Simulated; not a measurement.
Consider Se.

```
CELL_PARAMETERS angstrom
4.06624 0.00000 0.00000
-2.03312 3.52147 0.00000
0.00000 0.00000 5.12748
ATOMIC_POSITIONS crystal
Se 0.24757 0.00000 0.33333
Se 0.00000 0.24757 0.66667
Se 0.75243 0.75243 0.00000
```

Space group P3₁21.

The calculation used DFT PBE+D3(BJ), scalar-relativistic, plane waves, PAW.

**Predict the valence pseudo-density and electron localisation function between the atoms.**

Se–Se (2.44 Å): ρ is about 0.58 e/Å³ halfway; the ELF peaks at about 0.70 between the atoms.

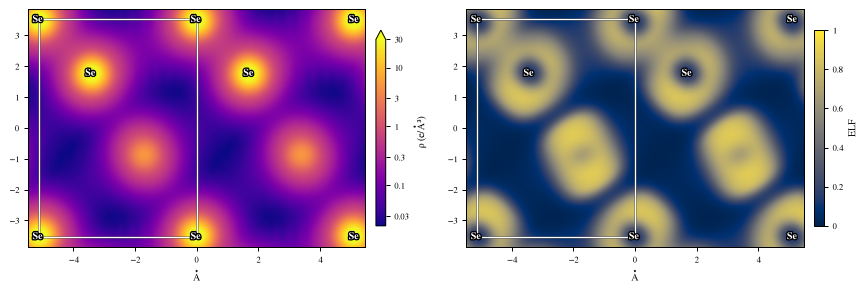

Computed valence pseudo-density and electron localisation function on the (110) plane of the conventional cell, in this order. Atoms just off the plane (Se, 0.5 Å away) can leave unmarked features too.

Run time: a run of the PBE+D3(BJ) cell relaxation behind this (3 atoms in its input) took 58 s on one thread of AMD EPYC 7R43 (Zen 3). The host was shared with other jobs. The program was a development build.
